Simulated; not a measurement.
# Geometry relaxation of RuSi$_{12}$C$_{12}$O$_{4}$ (part 5 of 5)

The same run, continued: RuSi$_{12}$C$_{12}$O$_{4}$ (slab, 29 atoms in the cell); DFT PBE+D3(BJ), scalar-relativistic, plane waves, PAW, no spin polarisation; cutoff 420 eV, 3×3×1 k-mesh, Gaussian smearing of 0.05 eV. The structure derives from an entry of the Crystallography Open Database. The input holds or restrains some coordinates. It belongs to a series of runs on one base structure; here: 1 RuO4 a cell, tilted, over a bridge C-Si site.

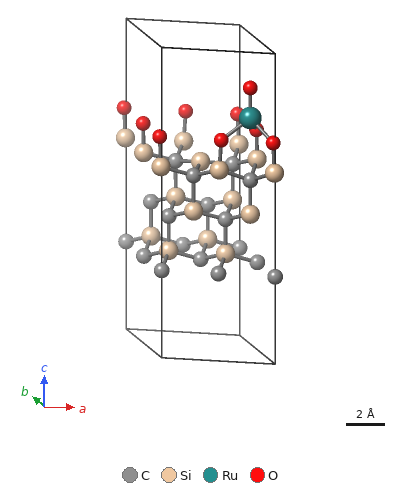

**Figure 1.** The geometry at step 20 of the log (ball-and-stick view of the cell of the calculation, with the vacuum cut short, seen slightly off an axis).

## Key numbers

```csv
quantity,value
outcome,converged under the restraints of the input
electrons treated,136
free energy,−18786.7241 eV
"work function, top face",5.87 eV
"work function, bottom face",6.62 eV
Fermi energy,−0.486 eV
gap on the k-point mesh,none (metallic)
final volume,857.69 Å³
work function (upper face),5.87 eV
"largest force (length of the vector) at the end, held atoms and coordinates included",2.994 eV/Å
hardware,"2 threads of Arm Neoverse V1, 24 GiB of memory available, shared host"
wall time,15 min (CPU time 29 min)
peak memory,1.5 GiB
```

## Notes

The program warns: the exchange-correlation potential is rough where the density is thin.
